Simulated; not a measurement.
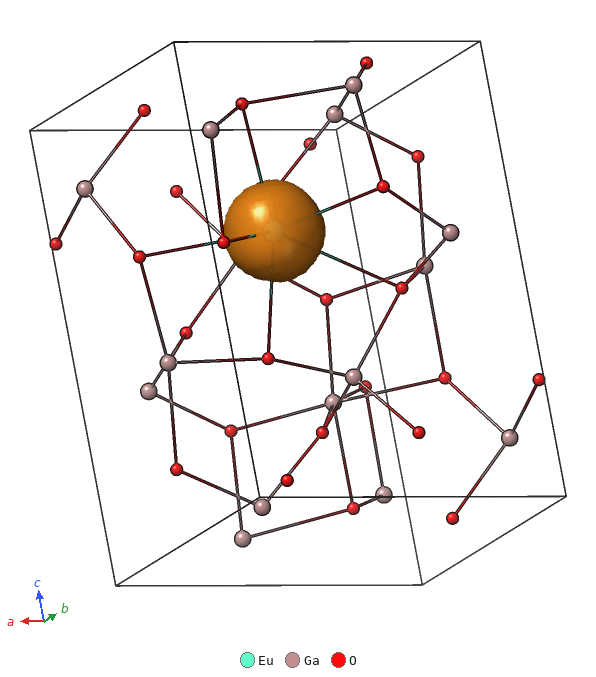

EuGa$_{15}$O$_{24}$ (cell charge −1, with a compensating background) (cell with a defect). Isosurfaces of the spin density at +0.2 (orange) and −0.2 e/Å³ (purple), seen at an oblique angle. Sticks mark near contacts.

Hubbard U of 6 eV on Eu f only; spin-polarised.

Level of theory: DFT PBE+U, scalar-relativistic, plane waves, PAW.

In a PAW calculation such maps are meaningful between the atoms, not at the nuclei.

Which atoms carry the moments, and with what signs?

The spin density sits on Eu: +6.6 μB in one cell of 40 atoms: a single local moment. The cell of the calculation (40 atoms) carries 7.0 μB of net spin moment. Only one sign reaches the isovalue.

Run time: the PBE+U relaxation behind this (40 atoms in its input) needed 2.8 min of wall time on 8 threads of Arm Neoverse V2, with a peak memory of 3.8 GiB. The host was shared, so the time is rough. The program was a development build.
